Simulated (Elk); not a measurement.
## LuHg: single-point calculation (part 2 of 2)

Continued. System: LuHg (Pm-3m, 2 atoms in the cell). Method: DFT, PBE, all-electron APW+lo, speed of light scaled, Dirac cores, scalar-relativistic bands with second-variational spin-orbit coupling (Elk 11.2.3 (patched build)); R·Gmax 7.5, 9×9×9 k-mesh. The structure derives from an entry of the Crystallography Open Database. It belongs to a series of runs on one base structure; here: speed of light scaled by 0.9.

Geometry of the input (Å; fractional positions):
```
3.6070  0.0000  0.0000
0.0000  3.6070  0.0000
0.0000  0.0000  3.6070
Lu 0.5000  0.5000  0.5000
Hg 0.0000  0.0000  0.0000
```

**INFO.OUT, continued**
```
Charges :
 core                        :    108.0000000
 valence                     :    43.00000000
 interstitial                :    2.826250384
 muffin-tins (core leakage)
  species : 1 (Lu)
   atom 1                    :    69.13095192     ( -0.4124484931E-06)
  species : 2 (Hg)
   atom 1                    :    79.04279769     (  0.5578960482E-04)
 total in muffin-tins        :    148.1737496
 total calculated charge     :    150.9996105
 total charge                :    151.0000000
 error                       :   0.3894587132E-03

Moments :
 interstitial                :   0.5091092530E-25 -0.2442081225E-25  0.3189546066E-25
 muffin-tins
  species : 1 (Lu)
   atom 1                    :   0.1749841457E-21 -0.3740807971E-21 -0.2957322314E-21
  species : 2 (Hg)
   atom 1                    :   0.9298161379E-21 -0.4995675552E-21  0.1026969141E-20
 total in muffin-tins        :   0.1104800284E-20 -0.8736483523E-21  0.7312369096E-21
 total moment                :   0.1104851195E-20 -0.8736727732E-21  0.7312688050E-21

┌─────────────────┐
│ Loop number : 2 │
└─────────────────┘

Energies :
 Fermi                       :     0.15317928158685
 sum of occupied eigenvalues :     -21514.041509994
 electron kinetic            :      41248.388918464
 core electron kinetic       :      40561.907015132
 Coulomb                     :     -75386.082488279
 Coulomb potential           :     -61876.678090202
 nuclear-nuclear             :     -3049.4451546869
 electron-nuclear            :     -82861.001075083
 Hartree                     :      10524.363741491
 Madelung                    :     -44447.743443178
 xc potential                :     -885.75233824464
 xc effective B-field        :    -0.17217198954763E-06
 external B-field            :      0.0000000000000
 exchange                    :     -678.88545014784
 correlation                 :     -9.1495456728423
 electron entropic           :    -0.57013313796003E-03
 total energy                :     -34825.729135768
 (external B-field energy excluded from total)

Charges :
 core                        :    108.0000000
 valence                     :    43.00000000
 interstitial                :    2.821270533
 muffin-tins (core leakage)
  species : 1 (Lu)
   atom 1                    :    69.12965447     ( -0.4133167550E-06)
  species : 2 (Hg)
   atom 1                    :    79.04907500     (  0.5561679520E-04)
 total in muffin-tins        :    148.1787295
 total calculated charge     :    150.9996117
 total charge                :    151.0000000
 error                       :   0.3882627068E-03

Moments :
 interstitial                :   0.4002785683E-24  0.2517985353E-24 -0.3571964335E-24
 muffin-tins
  species : 1 (Lu)
   atom 1                    :  -0.8903774713E-22 -0.1226703646E-22  0.1069972983E-21
  species : 2 (Hg)
   atom 1                    :   0.9501181320E-22  0.7695688341E-22  0.9957614576E-21
 total in muffin-tins        :   0.5974066065E-23  0.6468984694E-22  0.1102758756E-20
 total moment                :   0.6374344633E-23  0.6494164548E-22  0.1102401559E-20

RMS change in Kohn-Sham potential (target) :   0.2296888796     (  0.1000000000E-05)
Absolute change in total energy (target)   :   0.5530840249     (  0.1000000000E-04)

[... loops left out ...]

┌──────────────────┐
│ Loop number : 17 │
└──────────────────┘

Energies :
 Fermi                       :     0.27744429417248
 sum of occupied eigenvalues :     -21504.222692006
 electron kinetic            :      41259.528131152
 core electron kinetic       :      40563.207052598
 Coulomb                     :     -75395.808021774
 Coulomb potential           :     -61863.156117787
 nuclear-nuclear             :     -3049.4451546869
 electron-nuclear            :     -82893.896623998
 Hartree                     :      10547.533756911
 Madelung                    :     -44464.229962881
 xc potential                :     -900.59470522699
 xc effective B-field        :    -0.14238927629407E-06
 external B-field            :      0.0000000000000
 exchange                    :     -679.47959154046
 correlation                 :     -9.1548515700041
 electron entropic           :    -0.54332586186755E-03
 total energy                :     -34824.914877058
 (external B-field energy excluded from total)

Charges :
 core                        :    108.0000000
 valence                     :    43.00000000
 interstitial                :    2.624884633
 muffin-tins (core leakage)
  species : 1 (Lu)
   atom 1                    :    69.14089078     ( -0.4417542812E-06)
  species : 2 (Hg)
   atom 1                    :    79.23422459     (  0.4967739810E-04)
 total in muffin-tins        :    148.3751154
 total calculated charge     :    150.9996730
 total charge                :    151.0000000
 error                       :   0.3270064971E-03

Moments :
 interstitial                :   0.2314987099E-21 -0.4578775445E-22  0.4190990396E-22
 muffin-tins
  species : 1 (Lu)
   atom 1                    :  -0.4782070850E-21  0.1874237044E-21 -0.1838712029E-21
  species : 2 (Hg)
   atom 1                    :  -0.9668401216E-21  0.2444585821E-21  0.4225900914E-22
 total in muffin-tins        :  -0.1445047207E-20  0.4318822865E-21 -0.1416121937E-21
 total moment                :  -0.1213548497E-20  0.3860945320E-21 -0.9970228977E-22

RMS change in Kohn-Sham potential (target) :   0.1518747238E-07 (  0.1000000000E-05)
Absolute change in total energy (target)   :   0.5908223102E-05 (  0.1000000000E-04)

Convergence targets achieved

┌──────────────────┐
│ Loop number : 18 │
└──────────────────┘

Energies :
 Fermi                       :     0.27744429236230
 sum of occupied eigenvalues :     -21504.222692240
 electron kinetic            :      41259.528131039
 core electron kinetic       :      40563.207052380
 Coulomb                     :     -75395.808021808
 Coulomb potential           :     -61863.156117921
 nuclear-nuclear             :     -3049.4451546869
 electron-nuclear            :     -82893.896623948
 Hartree                     :      10547.533756827
 Madelung                    :     -44464.229962847
 xc potential                :     -900.59470521334
 xc effective B-field        :    -0.14238926013386E-06
 external B-field            :      0.0000000000000
 exchange                    :     -679.47959153700
 correlation                 :     -9.1548515687636
 electron entropic           :    -0.54332592103178E-03
 total energy                :     -34824.914877201
 (external B-field energy excluded from total)

Charges :
 core                        :    108.0000000
 valence                     :    43.00000000
 interstitial                :    2.624884608
 muffin-tins (core leakage)
  species : 1 (Lu)
   atom 1                    :    69.14089079     ( -0.4417565975E-06)
  species : 2 (Hg)
   atom 1                    :    79.23422460     (  0.4967739412E-04)
 total in muffin-tins        :    148.3751154
 total calculated charge     :    150.9996730
 total charge                :    151.0000000
 error                       :   0.3270062722E-03

Moments :
 interstitial                :   0.1942091142E-22 -0.4284258421E-22 -0.8418704660E-22
 muffin-tins
  species : 1 (Lu)
   atom 1                    :  -0.3968646451E-21 -0.7858846656E-22 -0.4388359556E-23
  species : 2 (Hg)
   atom 1                    :   0.4574502228E-21 -0.4771388349E-21 -0.8737717427E-21
 total in muffin-tins        :   0.6058557770E-22 -0.5557273014E-21 -0.8781601023E-21
 total moment                :   0.8000648912E-22 -0.5985698857E-21 -0.9623471489E-21

┌──────────────────────────────┐
│ Self-consistent loop stopped │
└──────────────────────────────┘

Wrote STATE.OUT
```

**File EVALCORE.OUT**
```
Species :    1 (Lu), atom :    1
 n =  1, l =  0, k =  1 :   -2370.240100
 n =  2, l =  0, k =  1 :   -407.6898400
 n =  2, l =  1, k =  1 :   -388.7848812
 n =  2, l =  1, k =  2 :   -335.5853231
 n =  3, l =  0, k =  1 :   -92.26424997
 n =  3, l =  1, k =  1 :   -84.00258962
 n =  3, l =  1, k =  2 :   -72.61987619
 n =  3, l =  2, k =  2 :   -58.99649138
 n =  3, l =  2, k =  3 :   -56.63054357
 n =  4, l =  0, k =  1 :   -18.20472568
 n =  4, l =  1, k =  1 :   -14.84945064
 n =  4, l =  1, k =  2 :   -12.24673241
 n =  4, l =  2, k =  2 :   -6.883816787
 n =  4, l =  2, k =  3 :   -6.432487794

Species :    2 (Hg), atom :    1
 n =  1, l =  0, k =  1 :   -3142.067918
 n =  2, l =  0, k =  1 :   -564.9397987
 n =  2, l =  1, k =  1 :   -541.3990583
 n =  2, l =  1, k =  2 :   -446.9408653
 n =  3, l =  0, k =  1 :   -134.0184746
 n =  3, l =  1, k =  1 :   -123.6127834
 n =  3, l =  1, k =  2 :   -102.6101634
 n =  3, l =  2, k =  2 :   -86.07521437
 n =  3, l =  2, k =  3 :   -81.86615942
 n =  4, l =  0, k =  1 :   -29.43549258
 n =  4, l =  1, k =  1 :   -24.99828063
 n =  4, l =  1, k =  2 :   -19.90301490
 n =  4, l =  2, k =  2 :   -12.92269079
 n =  4, l =  2, k =  3 :   -12.03646401
 n =  4, l =  3, k =  3 :   -3.151593300
 n =  4, l =  3, k =  4 :   -2.964606676
 n =  5, l =  0, k =  1 :   -4.292877490
```

**File EFG.OUT**
```
(electric field gradient tensor is in Cartesian coordinates)


Species :    1 (Lu), atom :    1

 EFG tensor :
 -0.1581099192E-17 -0.3050092349E-16  0.1372808135E-15
 -0.3050092349E-16 -0.2090915373E-16  0.1041018459E-16
  0.1372808135E-15  0.1041018459E-16  0.2249025292E-16
 trace :  -0.2311115933E-30
 eigenvalues :
 -0.1350295227E-15 -0.1423316255E-16  0.1492626853E-15


Species :    2 (Hg), atom :    1

 EFG tensor :
  0.3780161616E-16 -0.8793365235E-16  0.3271741763E-15
 -0.8793365235E-16  0.6356805746E-16 -0.2354828519E-16
  0.3271741763E-15 -0.2354828519E-16 -0.1013696736E-15
 trace :  -0.4930380658E-31
 eigenvalues :
 -0.3695200115E-15  0.4055928864E-16  0.3289607229E-15
```

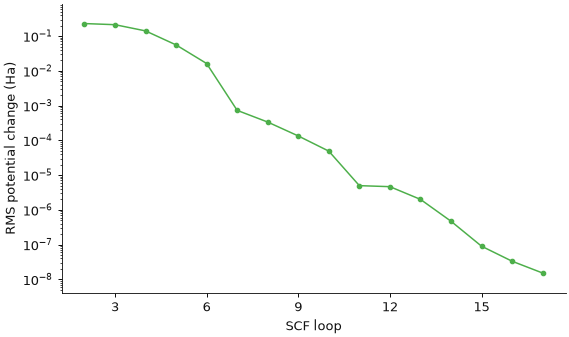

*Convergence of the self-consistent field: RMS potential change against the SCF loop.*

The residual falls at every step.

**Results in brief**

- outcome: converged
- space group (tolerance 0.01 Å): Pm-3m (221)
- total energy: −34824.914877 hartree
- Fermi energy: 0.277444 hartree
- wall time: 84 s
- peak memory: 0.09 GiB

**Remarks**

Warnings of the run: spin-orbit splittings by the second variation are low, by 9 per cent in xenon's p shell and 22 in radon's: local-orbitals by j (lorbdm 7 and 8, zora) mend levels alone.

Hardware: one thread of Arm Neoverse V2. The host was shared with other jobs.
